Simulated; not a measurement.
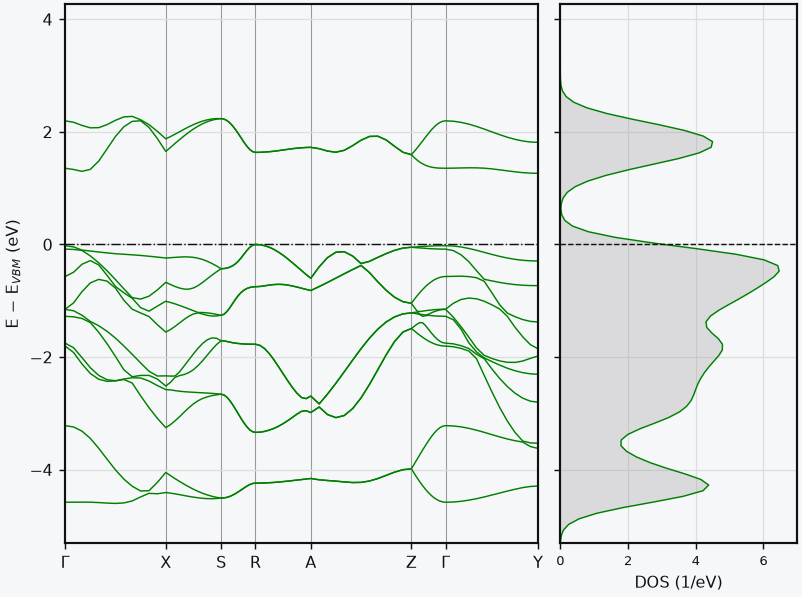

Band structure and density of states. Energies are counted from the top of the valence band. The path runs straight from each named point to the next. The DOS curve is built from the levels of the k mesh with Gaussians 0.55 eV wide, which also blur the band edges; ripples of that width can come from the mesh.

The material is I, space group Cmce (No. 64), 4 atoms in the primitive cell; a = 4.35 Å, b = 4.35 Å, c = 9.79 Å, α = 90.00°, β = 90.00°, γ = 66.76°.

PBEsol, all-electron LAPW, no spin polarisation, no spin-orbit coupling, 7×7×3 k mesh.

Q: Is there a gap? Give its size, its kind and where the band edges lie.

A: The bands leave a gap. The gap along this path is 1.26 eV and indirect, from the valence-band top at R to the conduction-band bottom at Y; the smallest direct gap is 1.38 eV, at Γ. At Γ the lowest conduction band lies only 0.09 eV higher. At Γ the top valence band lies only 0.02 eV lower.

Q: How many bands meet at the valence-band top?

A: Two bands meet at the valence-band top at R: it is doubly degenerate (spin aside).

Q: What are the direct gaps at Z, S and Γ?

A: The direct gaps are 1.64 eV at Z, 2.67 eV at S and 1.38 eV at Γ.

Q: How much do the top valence band and the lowest conduction band disperse along the path?

A: The top valence band spans 0.6 eV and the lowest conduction band 1.0 eV.

Q: Where is the tallest peak of the filled states in the window?

A: Within the window shown, the tallest peak of the filled states lies 0.5 eV under the valence-band top, at about 6.5 states per eV and cell.

Spin-orbit coupling is left out, which matters for I. LDA, GGA and most meta-GGA functionals understate gaps. In reduced coordinates of the cell that was run, X is (0.359, −0.359, 0), S is (0, −0.5, 0), R is (0, −0.5, −0.5), A is (0.359, −0.359, −0.5), Z is (0, 0, −0.5) and Y is (−0.5, −0.5, 0).

Time and hardware: the PBEsol band structure behind this (4 atoms in its input) needed 57 s of wall time on 2 threads of AMD EPYC 7R43 (Zen 3). Command: `dft run input.yaml --threads 2 --pin off --max-ram 8192MiB --backend cpu --events-out ev --progress --plain --runs-dir out`. The host was shared, and the program was a development build.
